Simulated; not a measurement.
## TiSe₂: field-gradient calculation

- system: TiSe₂ (P-3m1, 3 atoms in the cell)
- method: DFT, PBE, PAW with the program's default frozen-core files, scalar-relativistic, no spin polarisation

The structure derives from an entry of the Crystallography Open Database. It belongs to a series of runs on one base structure; here: zz strain of -1 %, PAW files. Figures and captions count atoms from 1; the log counts them from 0 in places.

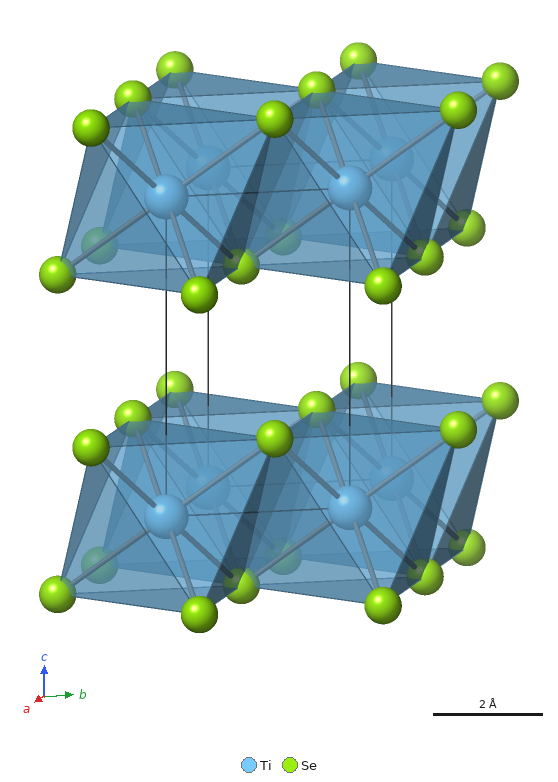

**Figure 1.** The structure (polyhedral view of the cell of the calculation, seen slightly off an axis; polyhedra are completed across the faces of the cell).

### Results in brief

| quantity | value |
| --- | --- |
| outcome | converged |
| space group (tolerance 0.01 Å) | P-3m1 (164) |
| electrons treated | 44 |
| free energy | −13441.1608 eV |
| Fermi energy | 9.825 eV |
| pressure | 2.39 GPa |
| field gradient V_zz (10²¹ V/m²) | Ti −2.46, Se −2.27, Se −2.27 |
| largest force (length of the vector) | 0.213 eV/Å |
| hardware | 1 thread of Arm Neoverse V1, 24 GiB of memory available, shared host |
| wall time | 12 s |
| peak memory | 0.47 GiB |

### Input
```yaml
crystal:
  lattice:
    - [3.5360018066, 0.0, 0.0]
    - [-1.7680009033, 3.0622673924, 0.0]
    - [0.0, 0.0, 5.94396]
  atoms:
    - { symbol: Ti, position: [0.0, 0.0, 0.0] }
    - { symbol: Se, position: [0.3333333333, 0.6666666667, 0.2552] }
    - { symbol: Se, position: [0.6666666667, 0.3333333333, 0.7448] }
kpoints:
  mp_grid: { grid: [12, 12, 6] }
scf:
  occupations: { method: fermi_dirac, width: 0.03 }
hamiltonian:
  xc: pbe
  pseudopotentials: { kind: paw }
output:
  forces: true
  stress: true
  eigenvalues: true
  efg: { contact_densities: true }
  write_density: true
  write_potential: true
  elf: true
  volumetric_format: npy
```

Command:
```bash
dft run input.yaml --threads 1 --pin off --max-ram 6144MiB --backend cpu --events-out ev --progress --plain --runs-dir out
```

### What the program printed
```
Engine: dft, aarch64-unknown-linux-gnu
Pseudopotentials: kind: paw
Pseudopotential: Ti, paw, valence charge 12, recommended cutoff 420 eV (normal), Ti.paw
Pseudopotential: Se, paw, valence charge 16, recommended cutoff 420 eV (normal), Se.paw
Functional definition: PBE
  parameter kappa = 0.804
  parameter beta = 0.06672455060314922
  exchange = pbe_x(kappa = kappa, mu = beta*pi^2/3)
  correlation = pbe_c(beta = beta)
Crystal: 3 atoms, lattice volume = 64.362 Å³
Basis set: ecut = 420 eV, 1285 PW (Γ), exchange–correlation on 48×48×80 points (8 copies of the dense FFT grid, shifted against one another)
Bands: 27, of which v1, the nominal top of the filled ones, is band 22 counted from 1 (21 counted from 0)
Symmetry: 12 space group operations
Space group: P-3m1 (ITA 164), of the structure as read, at distance tolerance 4.0e-5 Å
k-points: 100 of 864
Non-local potential: Ti, projectors of the file, l = 0: 3, l = 1: 2, l = 2: 3, l = 3: 1
Non-local potential: Se, projectors of the file, l = 0: 2, l = 1: 2, l = 2: 3, l = 3: 1
PAW form: soft (Blöchl's): semilocal exchange-correlation on the pseudo side does not see the compensation charge
PAW one-centre angular grid: Ti, 590 points (default); XC on 64 Gauss nodes
PAW one-centre angular grid: Se, 590 points (default); XC on 64 Gauss nodes
Initial density: superposition of atomic densities (neutral atoms: chi_scale 0, normalization atom), corrected by the library's trained network
Initial wavefunctions: pseudopotential atomic-orbital guess
Functional: x = pbe(κ = 0.804, μ = 0.2195149727645171), c = pbe(β = 0.06672455060314922)
SCF iter   1: F=—  HF=-13441.161018 eV  |F-HF|=—  |Δ(HF+E_count)|=         —  Δρ=2.95e-3  dr2=1.22e-2  ethr=1.77e-3  ⟨swp⟩=5.9  Hψ=10277  notcnv=0
preconditioner: auto → LDOS  [metal: Δε(μ)=0.058 eV  Ē_g=7.233 eV  σ=0.030 eV  W_gap=0.43  n_scr=22 (ndim 8)  ℏωp=18.5 eV  f_vac=0.030  D(μ)=0.57/eV (n_scr^D=2)  β→1.0]
SCF iter   2: F=—  HF=-13441.168050 eV  |F-HF|=—  |Δ(HF+E_count)|=   7.03e-3  Δρ=7.06e-3  dr2=7.01e-2  ethr=2.77e-5  ⟨swp⟩=2.0  Hψ=4570  notcnv=0  defer=15
SCF iter   3: F=—  HF=-13441.160793 eV  |F-HF|=—  |Δ(HF+E_count)|=   7.26e-3  Δρ=5.14e-4  dr2=3.05e-4  ethr=2.77e-5  ⟨swp⟩=2.0  Hψ=3767  notcnv=0  defer=15
SCF iter   4: F=—  HF=-13441.160760 eV  |F-HF|=—  |Δ(HF+E_count)|=   3.24e-5  Δρ=5.76e-5  dr2=4.80e-6  ethr=6.92e-7  ⟨swp⟩=2.0  Hψ=3275  notcnv=0  defer=15
SCF iter   5: F=—  HF=-13441.160803 eV  |F-HF|=—  |Δ(HF+E_count)|=   4.23e-5  Δρ=3.51e-5  dr2=1.33e-6  ethr=1.09e-8  ⟨swp⟩=2.5  Hψ=4842  notcnv=0  defer=15
SCF iter   6: F=-13441.160802 eV  HF=-13441.160802 eV  |F-HF|=4.29e-8  |Δ(HF+E_count)|=   3.49e-7  Δρ=6.33e-6  dr2=5.46e-8  ethr=2.27e-10  ⟨swp⟩=6.6  Hψ=16415  notcnv=0
SCF 1 converged in 6 iterations: F = -13441.160802 eV  dr2 = 5.46e-8
  greatest PAW one-centre occupation: 1.000 electrons in one spin orbital (limit 2), on the Se atom at site 2 (counted from 0), in its partial waves of l = 2
```

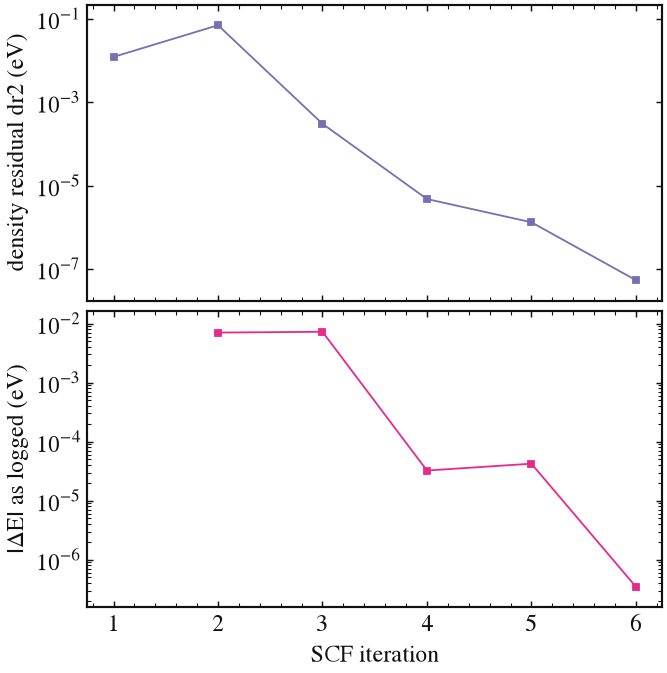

**Figure 2.** Convergence of the self-consistent field: density residual dr2 and size of the energy change against the SCF iteration. The residual comes down, with one marked jump up, by a factor of about 6, at step 2.

```
SCF converged after 6 iterations
Free energy (F): -13441.160802 eV
Harris-Foulkes:  -13441.160802 eV  (|F-HF|=4.29e-8)
Internal energy: -13441.158955 eV  (E = F + TS)
E sigma→0 (E₀):  -13441.159879 eV
Entropy (-TS):   -0.001847 eV (-0.616 meV/atom)
Fermi energy:    9.824634 eV
--- Per-component energies (eV) ---
  E_band       = -916.219660
  E_kinetic    = 510.160326
  E_local      = -5747.253738  (includes V_loc(G=0)·N_el)
  E_nonlocal   = -1185.125281
  E_hartree    = 2778.474374
  E_xc         = -307.267777
  E_vxc        = -320.145183  (∫ρ·V_xc dr)
  E_paw        = -4868.925372  (= ΣΔE_a)
  E_vpaw       = 269.196683  (= ΣTr[D̂ρ^β])
  E_aug_tail   = -0.001079  (compensation charges beyond the density's cutoff)
  E_ewald      = -4621.220409
  E_smearing   = -0.001847  (= −TS)
  E_closure    = -0.000000  (closes the sum)
  Σ components = -13441.160802   (vs F -13441.160802, Δ=0.00e0)
--- Forces (eV/Å), atoms counted from 1 ---
  atom   1  Ti    -0.00000000     0.00000000     0.00000000
  atom   2  Se     0.00000000     0.00000000     0.21267046
  atom   3  Se    -0.00000000    -0.00000000    -0.21267046
  max |Σ_I F_I| component: 4.63e-18 eV/Å
--- Stress (GPa, compression-positive) ---
        1.786231       0.000000      -0.000000
        0.000000       1.786231      -0.000000
       -0.000000      -0.000000       3.601671
  P = ⅓ Tr σ = 2.3914 GPa (23.914 kbar)
--- PAW observables at the nuclei: V_zz in 10²¹ V/m², potentials from the cell's mean, atoms counted from 1 ---
  atom   1  Ti V_zz =    -2.458841   η = 0.0000   by run symmetry: allowed
            electrostatic potential = -2526.870096 V   contact ρ = 56784.945874 e/Å³
  atom   2  Se V_zz =    -2.271742   η = 0.0000   by run symmetry: allowed
            electrostatic potential = -4711.473983 V   contact ρ = 262884.986230 e/Å³
  atom   3  Se V_zz =    -2.271742   η = 0.0000   by run symmetry: allowed
            electrostatic potential = -4711.473983 V   contact ρ = 262884.986230 e/Å³
--- Band table (eV; the first three rows and the last of 100) ---
  k-point 0: bands = ["-47.7715", "-37.4912", "-37.4912", "-37.4910", "-37.4910", "-37.4831", "-37.4831", "-37.4824", "-37.4824", "-37.4785", "-37.4781", "-24.0067", "-23.9923", "-23.9923", "-4.2030", "-2.7088", "4.4140", "7.4249", "7.4249", "10.0690", "10.2549", "10.2549", "10.2675", "10.2675", "10.4892", "13.1610", "13.1610"]
  k-point 1: bands = ["-47.7715", "-37.4913", "-37.4913", "-37.4909", "-37.4909", "-37.4831", "-37.4831", "-37.4825", "-37.4825", "-37.4785", "-37.4781", "-24.0067", "-23.9923", "-23.9923", "-4.1342", "-2.8281", "4.6846", "7.4391", "7.4391", "9.2711", "10.2018", "10.2018", "10.2561", "10.2561", "10.8375", "13.2485", "13.2485"]
  k-point 2: bands = ["-47.7715", "-37.4915", "-37.4915", "-37.4907", "-37.4907", "-37.4830", "-37.4830", "-37.4825", "-37.4825", "-37.4784", "-37.4782", "-24.0067", "-23.9922", "-23.9922", "-3.9484", "-3.1099", "5.4003", "7.4684", "7.4684", "8.0710", "10.0893", "10.0893", "10.2450", "10.2450", "11.0247", "13.4213", "13.4213"]
  k-point 99: bands = ["-47.7635", "-37.4909", "-37.4903", "-37.4903", "-37.4893", "-37.4830", "-37.4830", "-37.4827", "-37.4826", "-37.4772", "-37.4772", "-24.0547", "-24.0547", "-23.9833", "-2.4190", "-2.4190", "5.4772", "5.4772", "5.9879", "6.6598", "7.7413", "7.7413", "10.8954", "11.0785", "11.0785", "13.2582", "13.2582"]
```

### File v_z.tsv
```
# z_ang	v_es[eV]	v_tot[eV]
# format = dft-planar-average/11
# xc	pbe
# density_cutoff_ev	1680
# datasets	Ti=:simpson_from_first_knot:soft	Se=:simpson_from_first_knot:soft
# lattice	3.536001807	0.000000000	0.000000000
# lattice	-1.768000903	3.062267392	0.000000000
# lattice	0.000000000	0.000000000	5.943960000
# sites	3
# site	22	0.000000000	0.000000000	0.000000000
# site	34	0.000000000	2.041511595	1.516898592
# site	34	1.768000903	1.020755797	4.427061408
0.000000	1.180922e0	-1.013573e1
0.148599	1.414860e0	-9.910534e0
0.297198	2.058779e0	-9.262296e0
0.445797	2.966445e0	-8.292094e0
0.594396	3.751402e0	-7.377026e0
0.742995	4.189210e0	-6.806603e0
0.891594	4.596322e0	-6.394059e0
1.040193	5.026243e0	-6.166167e0
1.188792	5.413526e0	-6.110101e0
1.337391	5.776458e0	-5.978963e0
1.485990	6.096662e0	-5.659128e0
1.634589	6.407736e0	-5.091843e0
1.783188	6.766953e0	-4.226383e0
1.931787	7.266963e0	-3.032995e0
2.080386	8.077571e0	-1.441821e0
2.228985	9.417300e0	6.867205e-1
2.377584	1.114714e1	3.203790e0
2.526183	1.258976e1	5.393952e0
2.674782	1.339098e1	6.821085e0
2.823381	1.379278e1	7.629319e0
2.971980	1.391808e1	7.891359e0
3.120579	1.379278e1	7.629319e0
3.269178	1.339098e1	6.821085e0
3.417777	1.258976e1	5.393952e0
3.566376	1.114714e1	3.203790e0
3.714975	9.417300e0	6.867205e-1
3.863574	8.077571e0	-1.441821e0
4.012173	7.266963e0	-3.032995e0
4.160772	6.766953e0	-4.226383e0
4.309371	6.407736e0	-5.091843e0
4.457970	6.096662e0	-5.659128e0
4.606569	5.776458e0	-5.978963e0
4.755168	5.413526e0	-6.110101e0
4.903767	5.026243e0	-6.166167e0
5.052366	4.596322e0	-6.394059e0
5.200965	4.189210e0	-6.806603e0
5.349564	3.751402e0	-7.377026e0
5.498163	2.966445e0	-8.292094e0
5.646762	2.058779e0	-9.262296e0
5.795361	1.414860e0	-9.910534e0
```

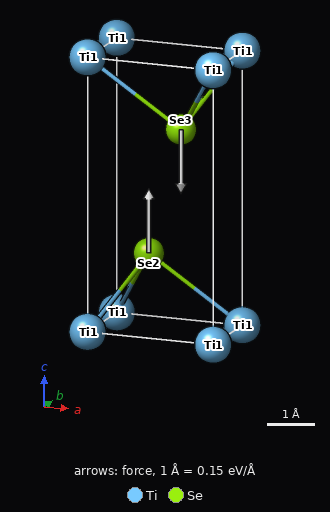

**Figure 3.** Forces on the atoms as white arrows (ball-and-stick view of the cell of the calculation, seen slightly off an axis; atoms are numbered from 1 in the order of the input). The largest act on Se2, Se3 (0.21 eV/Å). The geometry is not a stationary point of this energy.

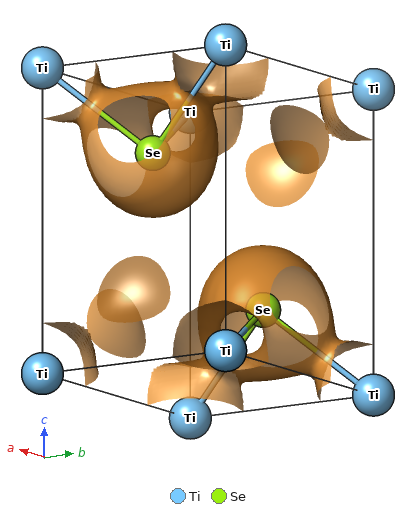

**Figure 4.** Isosurface of the valence charge density (pseudo) at 0.3 e/Å³ (orange), seen at an oblique angle. Sticks mark near contacts. The outline is the cell set on symmetry axes. At this value the density is joined into sheets; it holds about 85 % of the electrons treated as valence (semicore included). On the grid the lowest density along these lines, outside the cores, is 0.4 e/Å³ (Ti–Se, 2.54 Å). Core electrons are frozen (PAW), so the fields are smoothed inside the atomic spheres.

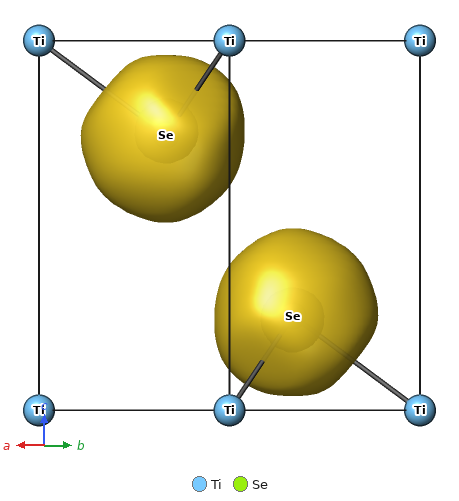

**Figure 5.** Isosurface of the ELF at 0.6 (yellow), seen along [110]. Core shells and regions of very low density are left out. Sticks mark near contacts. The outline is the cell set on symmetry axes. Profiles from the grid: Ti–Se (2.54 Å): the ELF is about 0.55 at the midpoint (a polar contact without a shared pair, in a metal).
